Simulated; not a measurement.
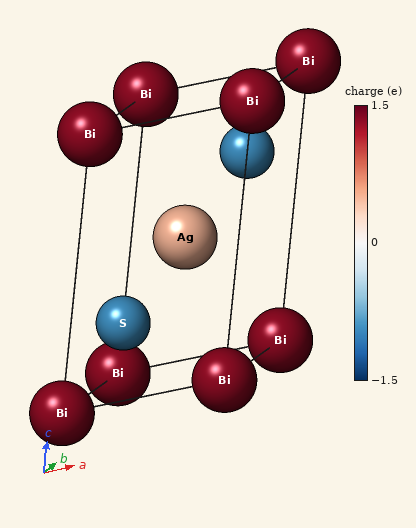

Crystal structure, spheres-only style, seen slightly off an axis. Atoms at the boundary of the cell (the run's own, in a reduced setting) (the box) are drawn once for each face, edge or corner they touch. The atoms of this AgBiS₂ cell are coloured by their Bader charge.

The calculation used DFT r2SCAN, scalar-relativistic, plane waves, PAW, with a cutoff energy of 500 eV, k-points about 0.15 Å⁻¹ apart, Gaussian smearing of 0.02 eV, no spin polarisation.

**Summarise the charge transfer.**

Most positive: Bi; most negative: S. Charges: about Ag +0.5 e; Bi +1.3 e; S -0.9 e.

The cell started as a structure listed in the Materials Project. Earlier steps of the study may have refined or changed the cell and positions. It went into a calculation with the program.

Time and hardware: the r2SCAN single point behind this (4 atoms in its input) took 4.1 min of wall time on one thread of Arm Neoverse V1. The host was shared with other jobs. The program was a development build.
